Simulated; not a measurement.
## Single-point calculation of Si16C16N (charge −2) (part 1 of 2)

System: Si16C16N (defect cell, 33 atoms in the cell, total charge −2).
Method: DFT, PBE, plane waves, PAW, spin-polarised.

The structure derives from a Materials Project entry. Some settings of this run were made unusual or wrong on purpose.

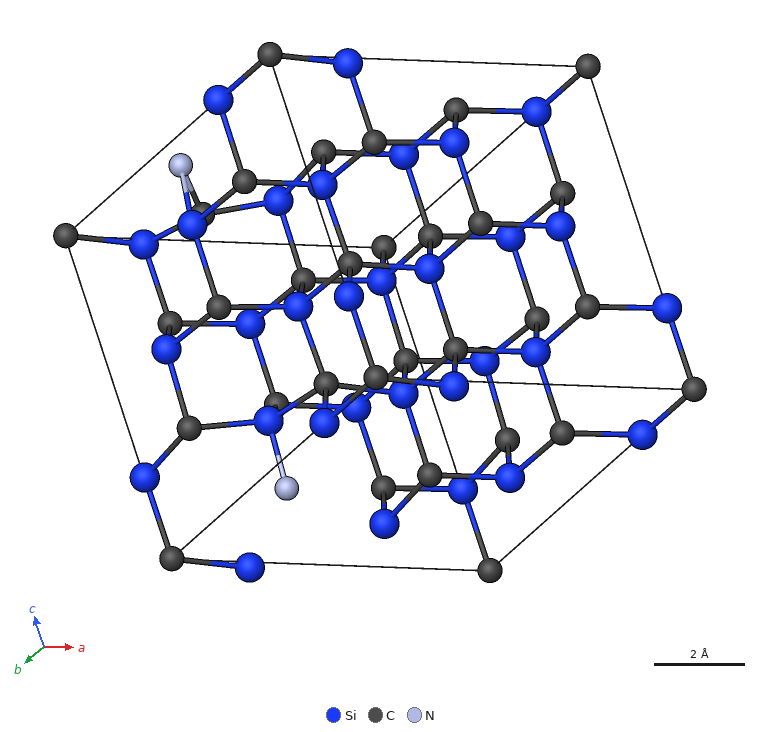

*The input geometry (ball-and-stick view of the cell of the calculation, seen at an oblique angle). An atom can appear more than once, as a periodic image.*

**Input**
```yaml
crystal:
  lattice:
    - [-4.3797259441, -4.3797259441, 4.3797259441]
    - [4.3797259441, 4.3797259441, 4.3797259441]
    - [-4.3797259441, 4.3797259441, -4.3797259441]
  atoms:
    - { symbol: Si, position: [-0.0008021182, 0.2475340645, -0.0007293233], spin: 0.091 }
    - { symbol: Si, position: [0.2446841733, 0.2509093947, 0.7473433583] }
    - { symbol: Si, position: [-0.0040029991, 0.4982878707, 0.752802188], spin: 0.091 }
    - { symbol: Si, position: [0.4932809557, 0.2459699838, 0.4939755625] }
    - { symbol: Si, position: [0.2442960516, 0.4943647219, 0.507065803] }
    - { symbol: Si, position: [-0.0078873208, 0.7464853811, 0.507121933] }
    - { symbol: Si, position: [0.745431236, 0.2475991048, 0.2460591034] }
    - { symbol: Si, position: [0.4935301134, 0.500424052, 0.2500151917] }
    - { symbol: Si, position: [0.2334031062, 0.7356452521, 0.2885320398], spin: 0.091 }
    - { symbol: Si, position: [-0.0017530618, -0.0043407258, 0.2499951721] }
    - { symbol: Si, position: [0.7453834219, 0.5013541273, -0.00074446], spin: 0.091 }
    - { symbol: Si, position: [0.5096310312, 0.7539435703, -0.0101229017] }
    - { symbol: Si, position: [0.2518219599, 0.0117138314, -0.0102543826] }
    - { symbol: Si, position: [0.7486693947, 0.7468538168, 0.747361673] }
    - { symbol: Si, position: [0.4974040255, -0.0004024751, 0.7460624303] }
    - { symbol: Si, position: [0.7438332832, -0.0044220851, 0.4940496346] }
    - { symbol: C, position: [0.245618234, 0.4857681121, 0.2628622003], spin: 0.091 }
    - { symbol: C, position: [0.4928103522, 0.5011729286, -0.0014996507] }
    - { symbol: C, position: [0.265069591, 0.7671186737, -0.0537288776], spin: 0.091 }
    - { symbol: C, position: [0.7389247679, 0.4941809993, 0.7427561868], spin: 0.091 }
    - { symbol: C, position: [0.5039835305, 0.751043155, 0.7421623465] }
    - { symbol: C, position: [0.2488337025, 0.0062090489, 0.7420841355] }
    - { symbol: C, position: [-0.011244602, 0.490961471, 0.4935283958] }
    - { symbol: C, position: [0.7436960843, 0.7484250993, 0.5002982959] }
    - { symbol: C, position: [0.4941244677, -0.0036848547, 0.4943564084] }
    - { symbol: C, position: [0.2461754653, 0.2459077426, 0.5002277864] }
    - { symbol: C, position: [-0.0165276182, 0.7477416955, 0.262969209], spin: 0.091 }
    - { symbol: C, position: [0.7503637016, -0.000132447, 0.2477316246] }
    - { symbol: C, position: [0.4976576632, 0.2524737299, 0.2476842576] }
    - { symbol: C, position: [-0.0009396616, -0.0050594798, -0.0015255309] }
    - { symbol: C, position: [0.7463250777, 0.2484799284, -0.0040619339], spin: 0.091 }
    - { symbol: C, position: [-0.0078943449, 0.2413278984, 0.7429129204], spin: 0.091 }
    - { symbol: "N", position: [0.1581912955, 0.6612283351, 0.0347193029], spin: 0.091 }
  host:
    lattice:
      - [0.0, 2.189862972, 2.189862972]
      - [2.189862972, 0.0, 2.189862972]
      - [2.189862972, 2.189862972, 0.0]
    atoms:
      - { symbol: Si, position: [0.25, 0.25, 0.25] }
      - { symbol: C, position: [0.0, 0.0, 0.0] }
total_charge: -2
basis:
  ecutwfc: 420
  xc_grid: 2
kpoints:
  mp_grid: { grid: [2, 3, 3], shift: [0.5, 0.5, 0.5] }
hamiltonian:
  xc: pbe
scf:
  occupations: { method: gaussian, width: 0.01 }
  max_iter: 50
output:
  forces: true
  eigenvalues: true
magnetization:
  spin_polarized: true
```

Hardware: 4 threads of Intel Xeon (Sapphire Rapids), 32 GiB of memory available, shared host.

Launched with:
```bash
dft run input.yaml --threads 4 --pin off --max-ram 10240MiB --backend cpu --events-out ev --progress --plain --runs-dir out
```

**The program's output**
```
Engine: dft, x86_64-unknown-linux-gnu
Pseudopotentials: kind: paw
Pseudopotential: Si, paw, valence charge 4, recommended cutoff 420 eV (normal), Si.paw
Pseudopotential: C, paw, valence charge 4, recommended cutoff 420 eV (normal), C.paw
Pseudopotential: N, paw, valence charge 5, recommended cutoff 420 eV (normal), N.paw
Functional definition: PBE
  parameter kappa = 0.804
  parameter beta = 0.06672455060314922
  exchange = pbe_x(kappa = kappa, mu = beta*pi^2/3)
  correlation = pbe_c(beta = beta)
Crystal: 33 atoms, lattice volume = 336.048 Å³
Basis set: ecut = 420 eV, 6603 PW (Γ), exchange–correlation on 108×108×108 points (8 copies of the dense FFT grid, shifted against one another)
Bands: 102, of which v1, the nominal top of the filled ones, is band 68 counted from 1 (67 counted from 0)
Symmetry: 1 space group operations
Space group: P1 (ITA 1), of the structure as read, at distance tolerance 7.0e-5 Å
Magnetic group: BNS 1.1 (UNI 1), of the structure as read, at distance tolerance 7.0e-5 Å
k-points: 9 of 18 (time reversal used)
Non-local potential: Si, projectors of the file, l = 0: 2, l = 1: 2, l = 2: 2
Non-local potential: C, projectors of the file, l = 0: 2, l = 1: 2, l = 2: 1
Non-local potential: N, projectors of the file, l = 0: 2, l = 1: 2, l = 2: 1
PAW form: soft (Blöchl's): semilocal exchange-correlation on the pseudo side does not see the compensation charge
PAW one-centre angular grid: Si, 110 points (default); XC on 64 Gauss nodes
PAW one-centre angular grid: C, 110 points (default); XC on 64 Gauss nodes
PAW one-centre angular grid: N, 110 points (default); XC on 64 Gauss nodes
Initial density: superposition of atomic densities (chi_scale 0.1, normalization cell, long waves kept (reshape's long-wave potential 0.21 eV rms))
Starting moments: Σ|m| = 1.001 μB on 11 of 33 sites
Initial wavefunctions: pseudopotential atomic-orbital guess
Functional: x = pbe(κ = 0.804, μ = 0.2195149727645171), c = pbe(β = 0.06672455060314922)
SCF iter   1: F=—  HF=-14577.434852 eV  |F-HF|=—  |Δ(HF+E_count)|=         —  Δρ=7.32e-2 (↑7.13e-2 ↓7.32e-2)  dr2=8.52e1  dr2_m=2.47e-2  M=0.110 μB ∫|m|=0.181 μB  β_m=0.30  ethr=3.10e-3  ⟨swp⟩=6.0  Hψ=8145  notcnv=0  defer=284
preconditioner: auto → Resta (q_TF=auto, 2.344 Å⁻¹)  ε∞=4.3  [insulator: Δε(μ)=0.035 eV  Ē_g=12.932 eV  σ=0.010 eV  W_gap=0.99  n_scr=78 (ndim 8)  ℏωp=23.5 eV  f_vac=0.000  D(μ)=0.59/eV (n_scr^D=0)  ε∞_Penn≈4.3]
spin=Collinear: Resta preconditioning applied to the charge; magnetization (m = ρ↑ − ρ↓) channel mixes plain (no charge-response kernel on spin).
SCF iter   2: F=—  HF=-14559.370225 eV  |F-HF|=—  |Δ(HF+E_count)|=    1.81e1  Δρ=4.12e-2 (↑3.99e-2 ↓4.12e-2)  dr2=2.64e1  dr2_m=1.26e-2  M=0.109 μB ∫|m|=0.163 μB  β_m=0.30  ethr=3.10e-3  ⟨swp⟩=3.0  Hψ=3484  notcnv=0  defer=530
SCF iter   3: F=—  HF=-14552.001646 eV  |F-HF|=—  |Δ(HF+E_count)|=    7.37e0  Δρ=1.40e-2 (↑1.40e-2 ↓1.40e-2)  dr2=1.52e0  dr2_m=6.62e-3  M=0.110 μB ∫|m|=0.151 μB  β_m=0.30  ethr=3.10e-3  ⟨swp⟩=3.1  Hψ=3025  notcnv=0  defer=526
SCF iter   4: F=—  HF=-14551.762019 eV  |F-HF|=—  |Δ(HF+E_count)|=   2.40e-1  Δρ=3.06e-3 (↑3.03e-3 ↓3.06e-3)  dr2=7.80e-2  dr2_m=3.52e-3  M=0.110 μB ∫|m|=0.142 μB  β_m=0.30  ethr=1.13e-3  ⟨swp⟩=2.2  Hψ=2248  notcnv=0  defer=516
SCF iter   5: F=—  HF=-14551.777106 eV  |F-HF|=—  |Δ(HF+E_count)|=   1.51e-2  Δρ=1.47e-3 (↑1.34e-3 ↓1.47e-3)  dr2=1.34e-2  dr2_m=1.90e-3  M=0.110 μB ∫|m|=0.135 μB  β_m=0.30  ethr=5.77e-5  ⟨swp⟩=3.0  Hψ=2640  notcnv=0  defer=516
SCF iter   6: F=—  HF=-14551.779997 eV  |F-HF|=—  |Δ(HF+E_count)|=   2.89e-3  Δρ=7.03e-4 (↑7.03e-4 ↓6.60e-4)  dr2=1.54e-3  dr2_m=1.04e-3  M=0.110 μB ∫|m|=0.131 μB  β_m=0.30  ethr=9.91e-6  ⟨swp⟩=3.0  Hψ=2410  notcnv=0  defer=516
SCF iter   7: F=—  HF=-14551.781324 eV  |F-HF|=—  |Δ(HF+E_count)|=   1.33e-3  Δρ=5.01e-4 (↑5.01e-4 ↓4.74e-4)  dr2=3.85e-4  dr2_m=5.69e-4  M=0.110 μB ∫|m|=0.128 μB  β_m=0.30  ethr=1.14e-6  ⟨swp⟩=3.0  Hψ=2543  notcnv=0  defer=516
Mixer restart at iter 7: flushing history
spin-set hold released at iteration 7 (site moments contracting): the magnetisation degrees of freedom join the quasi-Newton model from the next iteration; the mixer history was flushed
SCF iter   8: F=—  HF=-14551.781651 eV  |F-HF|=—  |Δ(HF+E_count)|=   3.27e-4  Δρ=3.68e-4 (↑3.68e-4 ↓3.59e-4)  dr2=2.07e-4  dr2_m=3.16e-4  M=0.111 μB ∫|m|=0.126 μB  β_m=0.65  ethr=2.85e-7  ⟨swp⟩=2.0  Hψ=1773  notcnv=0  defer=516
SCF iter   9: F=—  HF=-14551.782123 eV  |F-HF|=—  |Δ(HF+E_count)|=   4.72e-4  Δρ=3.81e-5 (↑3.81e-5 ↓2.76e-5)  dr2=6.18e-6  dr2_m=1.87e-6  M=0.111 μB ∫|m|=0.124 μB  β_m=0.67  ethr=1.53e-7  ⟨swp⟩=2.0  Hψ=2539  notcnv=0  defer=516
SCF iter  10: F=—  HF=-14551.782048 eV  |F-HF|=—  |Δ(HF+E_count)|=   7.44e-5  Δρ=1.39e-5 (↑1.35e-5 ↓1.39e-5)  dr2=1.03e-6  dr2_m=3.61e-7  M=0.111 μB ∫|m|=0.124 μB  β_m=0.75  ethr=4.58e-9  ⟨swp⟩=2.4  Hψ=2679  notcnv=0  defer=516
SCF iter  11: F=—  HF=-14551.782050 eV  |F-HF|=—  |Δ(HF+E_count)|=   1.25e-6  Δρ=4.12e-6 (↑3.78e-6 ↓4.12e-6)  dr2=1.15e-7  dr2_m=2.49e-8  M=0.111 μB ∫|m|=0.124 μB  β_m=0.77  ethr=7.66e-10  ⟨swp⟩=2.0  Hψ=2565  notcnv=0  defer=516
SCF iter  12: F=—  HF=-14551.782050 eV  |F-HF|=—  |Δ(HF+E_count)|=   8.05e-8  Δρ=9.49e-7 (↑9.49e-7 ↓8.58e-7)  dr2=7.06e-9  dr2_m=9.72e-10  M=0.111 μB ∫|m|=0.125 μB  β_m=0.79  ethr=7.41e-11  ⟨swp⟩=14.8  Hψ=11303  notcnv=0
SCF iter  13: F=-14551.782050 eV  HF=-14551.782050 eV  |F-HF|=2.33e-10  |Δ(HF+E_count)|=   2.56e-9  Δρ=2.45e-7 (↑2.45e-7 ↓2.25e-7)  dr2=3.22e-10  dr2_m=8.60e-11  M=0.111 μB ∫|m|=0.125 μB  ethr=5.23e-12  ⟨swp⟩=3.0  Hψ=3881  notcnv=0
SCF 1 converged in 13 iterations: F = -14551.782050 eV  dr2 = 3.22e-10
  greatest PAW one-centre occupation: 0.805 electrons in one spin orbital (limit 2), on the N atom at site 32 (counted from 0), in its partial waves of l = 0
```

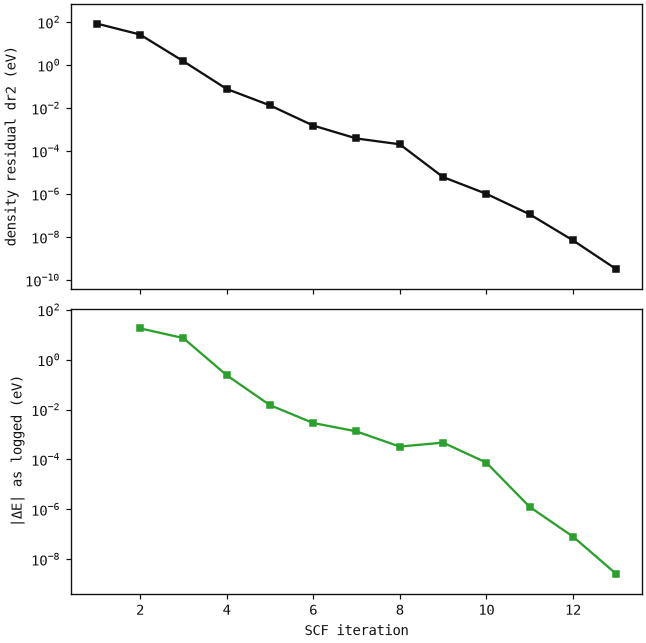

*Convergence of the self-consistent field: density residual dr2 and size of the energy change against the SCF iteration.*

The residual falls at every step.

```
SCF converged after 13 iterations
Magnetization: 0.1110 μB (67.5555 up, 67.4445 down)
Absolute magnetization: 0.1250 μB (∫|ρ↑−ρ↓|, with the PAW one-centre terms)
Spin contamination: 0.0001 ħ² per cell (⟨S²⟩ above its minimum at these occupations)
Per-site moments (μB) at R_I (Å): [(0.0007679638124882339, 0.7832637137344413), (0.0009186014364631966, 0.7649352346846414), (0.0002691232340058316, 0.7245118703574062), (0.0006202013192867181, 0.7746621288670934), (0.0008208420884496881, 0.7570714208522397), (0.0007083372047315099, 0.7567985325079178), (0.0009248693827258816, 0.7658670303010278), (0.00047819974663926914, 0.7770641141710514), (0.0017586886314534863, 0.6752506686849529), (0.0005916165688777637, 0.7771475748111547), (0.0008102102181892582, 0.7832636369868171), (0.0005071528300122399, 0.7490916333448026), (0.0004429630445730691, 0.7493562183243703), (0.0009138290136086938, 0.7649919771692575), (0.0008974255192767491, 0.779881194768233), (0.0005189967767660136, 0.7749220923070742), (0.0007176298849532742, 0.7570714208522397), (-0.00021877848144163676, 0.7818644325593455), (0.0002457181039737072, 0.589250872533216), (0.00012105430610189338, 0.7746621288670934), (-7.921616213299751e-6, 0.7649919771692575), (0.0003779470073863145, 0.7649352346846414), (-4.8019711131169885e-6, 0.7658670303010278), (0.001724660442493117, 0.7697569782153263), (-5.941702243261712e-5, 0.7756130545189805), (0.0016104364436519206, 0.7698054985956451), (6.985040417335382e-5, 0.7567985325079178), (0.00037880175784755235, 0.7778662617428345), (0.0001322500245712085, 0.7779040076402003), (-0.00024324636102952585, 0.7819112649390718), (0.002099095918981185, 0.779881194768233), (-7.818282850165886e-5, 0.7749220923070742), (1.906106225920012e-5, 0.589250872533216)]
Free energy (F): -14551.782050 eV
Harris-Foulkes:  -14551.782050 eV  (|F-HF|=2.33e-10)
Internal energy: -14551.782046 eV  (E = F + TS)
```

Run time: the run behind this (33 atoms in its input) took 19 s (wall time) on 4 threads of Intel Xeon Platinum 8488C (Sapphire Rapids). The machine was shared, and the program was a development build.
